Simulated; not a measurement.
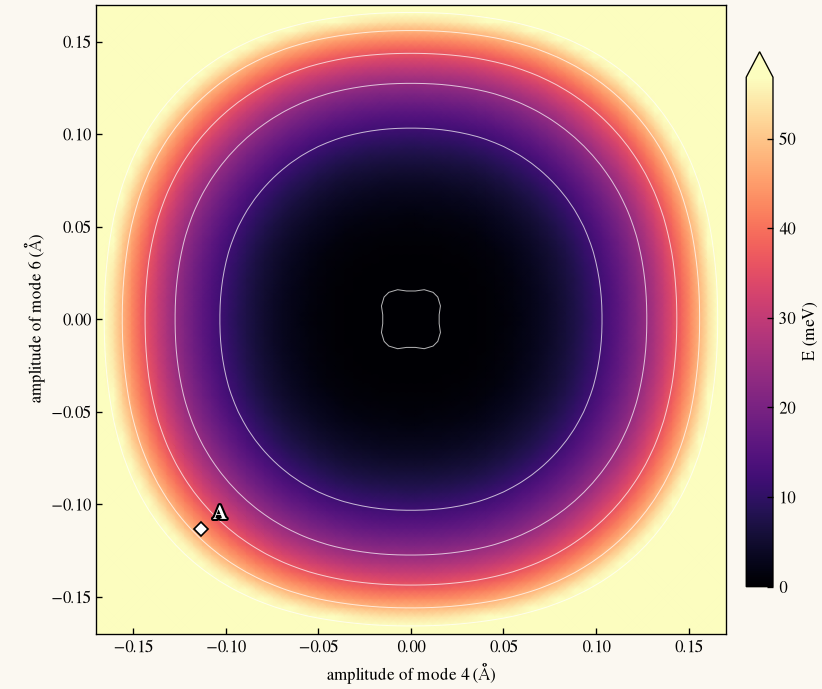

SnTe (Fm-3m, No. 225; 2 atoms in the cell). The energy is mapped over two normal modes frozen in (zone-centre modes of the 2-atom cell of this scan). The first coordinate is: amplitude of mode 4 (22 cm⁻¹), largest displacement; the second: amplitude of mode 6 (22 cm⁻¹), largest displacement. Nothing is relaxed (the cell and all other modes fixed). Grid: 7 × 7 points; 10 points were computed and 39 follow by symmetry. Points are written as (first, second). Energies: meV per cell, counted from the lowest grid point. Computed with DFT LDA, scalar-relativistic, plane waves, PAW. Settings: cutoff 420 eV, k-mesh 10×10×10, gaussian smearing 0.03 eV, no spin polarisation.

In the figure: a smooth colour map with a few white contour lines, one colour for all values above the top of the scale, the point A. Between grid points the surface is interpolated.

> Is A at rest? If not, where is it pushed?

A, at (−0.113 Å, −0.113 Å), is not a stationary point. The computed force is 640 meV for each Å towards larger values of the first coordinate and 640 meV for each Å towards larger values of the second coordinate.

Time and hardware: the run behind this (2 atoms in its input) needed 5.5 min (wall time) on one thread of Arm Neoverse N1. Launch command: `dft run input.yaml --threads 1 --pin off --max-ram 2048MiB --backend cpu --events-out ev --progress --plain --runs-dir out`. The host was shared, and the program was a development build.
